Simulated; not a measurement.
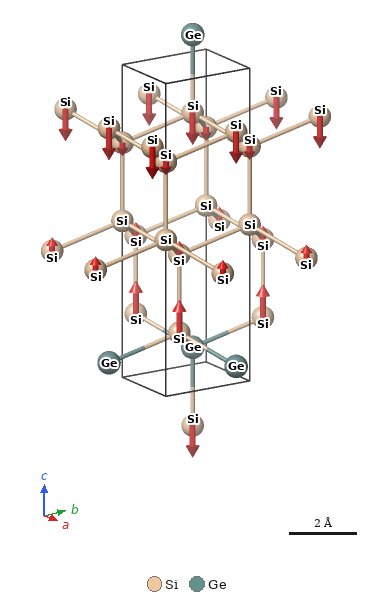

A relaxation of a crystal of Si₅Ge (set up in P3m1). The starting structure is drawn; red arrows show the displacements, magnified 30 times.

Style: ball-and-stick. Shown: the cell of the calculation, slightly off an axis.

Case: superlattice of 1 and 5 planes along [1 1 1].

Level of theory: DFT PBEsol, scalar-relativistic, plane waves, PAW.

Input file:
```yaml
crystal:
  lattice:
    - [3.870812572, 0.0, 0.0]
    - [-1.935406286, 3.3522220207, 0.0]
    - [0.0, 0.0, 9.4815156914]
  atoms:
    - { symbol: Si, position: [0.6666666667, 0.3333333333, 0.1666666667] }
    - { symbol: Ge, position: [0.3333333333, 0.6666666667, 0.0833333333] }
    - { symbol: Si, position: [0.3333333333, 0.6666666667, 0.8333333333] }
    - { symbol: Si, position: [0.6666666667, 0.3333333333, 0.4166666667] }
    - { symbol: Si, position: [0.0, 0.0, 0.75] }
    - { symbol: Si, position: [0.0, 0.0, 0.5] }
basis:
  ecutwfc: 420
kpoints:
  mp_grid: { grid: [12, 12, 4] }
hamiltonian:
  xc: pbesol
scf:
  occupations: { method: gaussian, width: 0.1 }
output:
  forces: true
  stress: true
  eigenvalues: true
  populations: true
relax:
  adjacent_minimum: "off"
  f_tol: 0.01
  max_steps: 45
  cell: { stress_tol: 0.05 }
```

Run as
```bash
dft run input.yaml --threads 2 --pin off --max-ram 5120MiB --backend cpu --events-out ev --progress --plain --runs-dir out
```

**Which element moves most?**

Silicon: up to 0.034 Å, against 0.000 Å for germanium.

**Describe the change and its energy.**

After 3 accepted moves (4 points after the start) the energy has fallen by 2.3 meV per atom. Largest force component: 0.41 eV/Å at the start, 0.00071 eV/Å at the end. Pressure: −0.28 GPa at the start and 0.00 GPa at the end. At 1 point the geometry stayed and the basis and grid were re-selected for the new cell (energy shift of less than 0.05 meV per atom at most each time). The largest move relative to the cell is that of Si1, 0.034 Å along +c. Ge stays in place. The drawn cell changes as follows: a = b 3.871 → 3.867 Å (−0.1 %), c 9.482 → 9.469 Å (−0.1 %); the volume changes by −0.3 %. Some distances before and after: Ge2–Si3 2.370 → 2.400 Å, Si1–Si4 2.370 → 2.347 Å, Si1–Ge2 2.370 → 2.379 Å, Si3–Si5 2.370 → 2.362 Å. The space group stays P3m1 (No. 156). The run took 52 s on 2 threads of Arm Neoverse V1, with other jobs on the host, peak memory 0.47 GiB.
